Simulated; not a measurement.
SiO2

Input file:

```
crystal:
  lattice:
    - [-3.5951982869, 3.5951982869, 6.0626238898]
    - [3.5951982869, -3.5951982869, 6.0626238898]
    - [3.5951982869, 3.5951982869, -6.0626238898]
  atoms:
    - { symbol: Si, position: [0.0, 0.0, 0.0] }
    - { symbol: Si, position: [0.7878415122, 0.9937289942, 0.2058874819] }
    - { symbol: Si, position: [0.0062710058, 0.2121584878, 0.7941125181] }
    - { symbol: Si, position: [0.4180459697, 0.2121584878, 0.2058874819] }
    - { symbol: Si, position: [0.7878415122, 0.5819540303, 0.7941125181] }
    - { symbol: O, position: [0.2607671545, 0.0790064752, 0.1817606793] }
    - { symbol: O, position: [0.9209935248, 0.1027542041, 0.1817606793] }
    - { symbol: O, position: [0.9209935248, 0.7392328455, 0.8182393207] }
    - { symbol: O, position: [0.8972457959, 0.0790064752, 0.8182393207] }
    - { symbol: O, position: [0.7335628256, 0.7335628256, 0.0] }
    - { symbol: O, position: [0.2664371744, 0.2664371744, 0.0] }
    - { symbol: O, position: [0.5665608491, 0.0665608491, 0.1331216983] }
    - { symbol: O, position: [0.9334391509, 0.0665608491, 0.5] }
    - { symbol: O, position: [0.5665608491, 0.4334391509, 0.5] }
    - { symbol: O, position: [0.9334391509, 0.4334391509, 0.8668783017] }
kpoints:
  mp_grid: { grid: [6, 6, 6] }
  band_path:
    path:
      - [0.0, 0.0, 0.0]
      - [0.0, 0.0, 0.5]
      - [0.25, 0.25, 0.25]
      - [0.0, 0.5, 0.0]
      - [0.5, 0.5, -0.5]
      - [0.3379152979, 0.6620847021, -0.3379152979]
      - [-0.3379152979, 0.3379152979, 0.3379152979]
      - [-0.1758305957, 0.1758305957, 0.5]
      - [0.5, 0.5, -0.1758305957]
    npoints: 1
hamiltonian:
  xc: r2scan
scf:
  occupations: { method: fixed }
  n_extra_bands: 7
output:
  forces: true
  stress: true
  eigenvalues: true
  write_density: true
  write_potential: true
  elf: true
  volumetric_format: npy
```

Below, planes, directions and counts refer to the conventional cell (a = 7.19 Å, b = 7.19 Å, c = 12.13 Å, α = 90.00°, β = 90.00°, γ = 90.00°).

Space group I-4m2; a cell that goes back to a database of computed crystals (as listed there, or changed since), not necessarily the ambient phase; started from the database structure prototype, which need not be the ambient phase.

Method: DFT, r2SCAN, plane waves, PAW.

The density is the valence pseudo-density of a PAW calculation; it isn't the true density close to the nuclei.

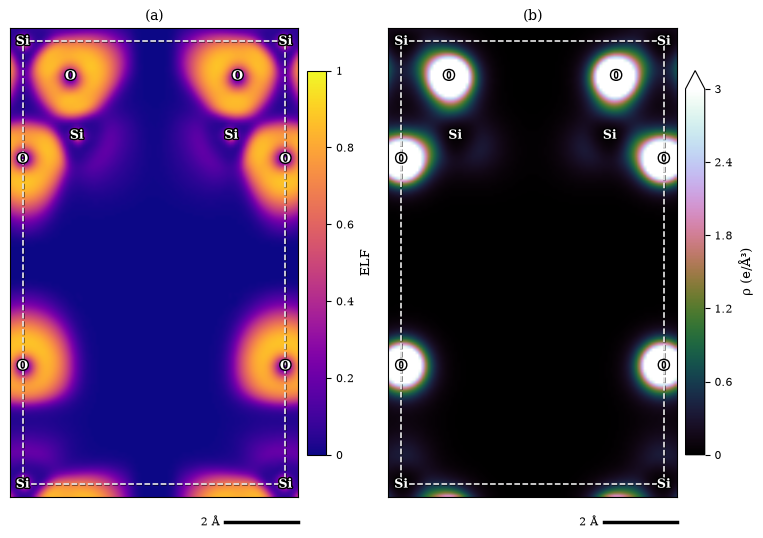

Figure 1. (a) electron localisation function; (b) valence electron density on the (010) plane of the conventional cell.

### What do the fields say about this system?

Atoms in the plane: Si and O. Si–O (1.62 Å): ρ at the midpoint is about 1.3 e/Å³; the ELF peaks at about 0.85 between the atoms, as expected for a short, strongly polar bond. The density dies away to nearly zero in the voids. The ELF also peaks beside O, away from the bonds: lone-pair regions.

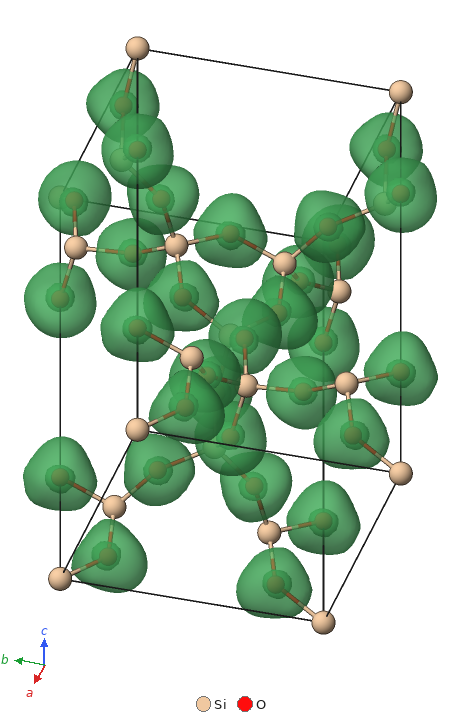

Figure 2. Isosurface of the ELF at 0.7 (green), seen at an oblique angle. Core shells and regions of very low density are left out. Sticks mark near contacts.

### Describe the localisation domains.

The ELF exceeds this value in 20 regions on O in which the atom's valence shell and bonds are merged, counted in one cell of 30 atoms. Any copies at cell faces, edges or corners count once. Profiles from the grid: Si–O (1.61 Å): the ELF peaks at about 0.85 between the atoms: a polar covalent bond.

### Does the calculation make it a metal, or give it a gap?

It is gapped, with a Kohn–Sham gap of 6.6 eV on the k-point mesh (the band edges may lie off the mesh, which would make the gap smaller).

Cost: the r2SCAN single point behind this (15 atoms in its input) needed 13 s (wall time) on one NVIDIA H100 GPU, with 2 threads of AMD EPYC 7R13 (Zen 3). The host was shared with other jobs. The program was a development build.
